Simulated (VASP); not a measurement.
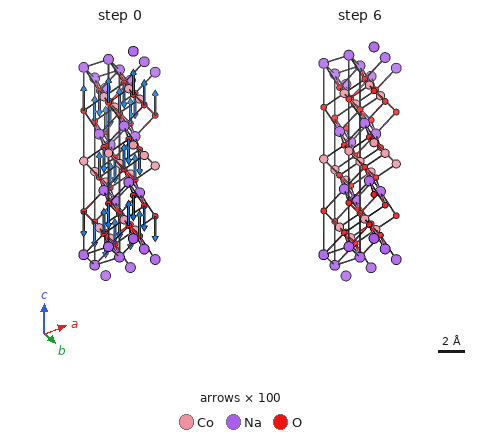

The structure of solid NaCoO₂ (set up in R-3m) before (left) and after (right) a relaxation, at one scale. The blue arrows give the displacements (the part carried along by the change of the cell is left out), 100 times their true length.

A ball-and-stick model of the conventional cell (3 times the calculation's cell), repeated 2 × 2 × 1 with one cell outlined, seen from a free direction. Lengths and directions refer to the drawn axes.

The run lets cell and atoms move.

All numbers below come from Kohn-Sham DFT of a periodic cell, RPBE with D3, VASP PAW PBE potentials, recommended in VASP.

Input file:
```
PREC     = Accurate       # precision mode
ENCUT    = 600            # plane-wave cutoff, eV
EDIFF    = 1E-7           # SCF threshold, eV
ISMEAR   = -1             # smearing method
SIGMA    = 0.05           # smearing width, eV
LREAL    = False          # projectors in reciprocal space
LASPH    = True           # aspherical terms in the spheres
NELM     = 100            # most SCF steps
ALGO     = Fast           # electronic algorithm
ISIF     = 3              # what is computed and relaxed
LWAVE    = False          # write WAVECAR
LCHARG   = False          # write CHGCAR
ISPIN    = 2              # spin polarisation
MAGMOM   = 2 0 0 0        # initial moments
LORBIT   = 11             # projections on sites
LMAXMIX  = 4              # l up to which the mixer works
GGA      = RP             # functional
IVDW     = 11             # dispersion correction
IBRION   = 2              # ionic algorithm
NSW      = 60             # ionic steps
EDIFFG   = -0.005         # ionic threshold
```

Command:
```bash
cat potpaw_PBE.64/Co/POTCAR potpaw_PBE.64/Na_pv/POTCAR potpaw_PBE.64/O/POTCAR > POTCAR
mpirun -np 1 vasp_std > vasp.out
```

Q: What changed between the two?

A: The run was cut off at its time limit before it had confirmed the relaxation, so the last structure need not be the relaxed one. The largest moves relative to the cell, 0.022 Å, are those of O atoms. Co and Na stay in place. The volume changes by +5.2 %, with a = b 2.881 → 2.924 Å (+1.5 %), c 15.440 → 15.778 Å (+2.2 %). Near-neighbour distances that change, for instance: Na–O 2.299 → 2.355 Å, Na–Na 2.881 → 2.924 Å, Co–O 1.934 → 1.955 Å. The space group stays R-3m (No. 166). Over 6 geometry steps the energy falls by 10.2 meV per atom. Largest force component: 0.0015 eV/Å at the start, 0.00075 eV/Å at the end. The pressure goes from 7.07 to 0.03 GPa.

The RPBE+D3 cell relaxation behind this (4 atoms in its input) was stopped at its time limit after 56 min of wall time on one MPI rank of Intel Xeon Platinum 8488C (Sapphire Rapids). The host was shared, so the time is rough.
